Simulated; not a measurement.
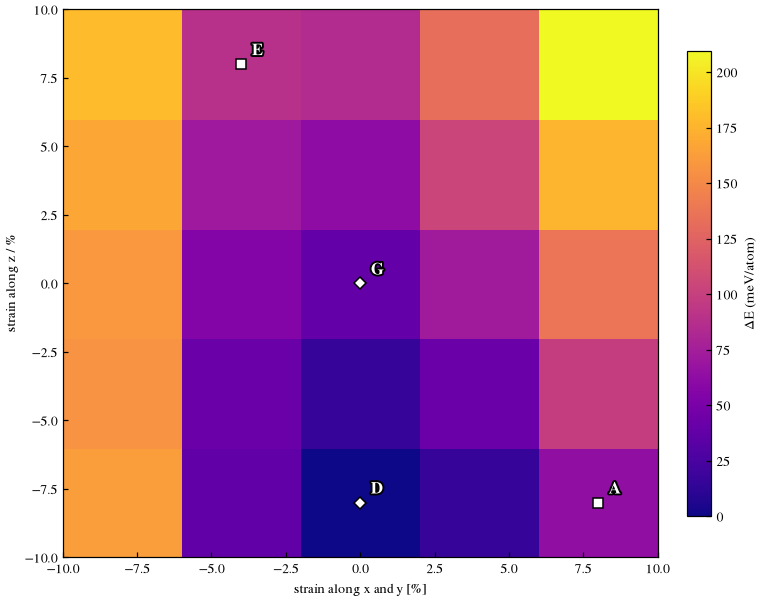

TlF (I4/mmm, No. 139; 2 atoms in the cell). The cell is strained homogeneously, by one strain along x and y and another along z, with fractional coordinates fixed (x along [1 0 0], z along [0 0 1] of the conventional cell). The first coordinate is: strain along x and y; the second: strain along z. Grid: 5 × 5 points. Points are written as (first, second). Energies are in meV/atom, from the lowest grid point. The reference cell is the one listed in the database, not relaxed at this level. These are results of DFT LDA, scalar-relativistic, plane waves, PAW, not measurements. Settings: cutoff 420 eV, k-mesh 10×10×10, gaussian smearing 0.05 eV, no spin polarisation.

Drawn: one coloured cell a grid point, lettered points.

> Is E the lowest point of the computed grid?

No. E lies 89 meV/atom above the lowest grid point, which is at (0 %, −8 %).

> Rank the lettered points by energy, lowest first.

D (0 meV/atom), G (38 meV/atom), A (63 meV/atom), E (89 meV/atom).
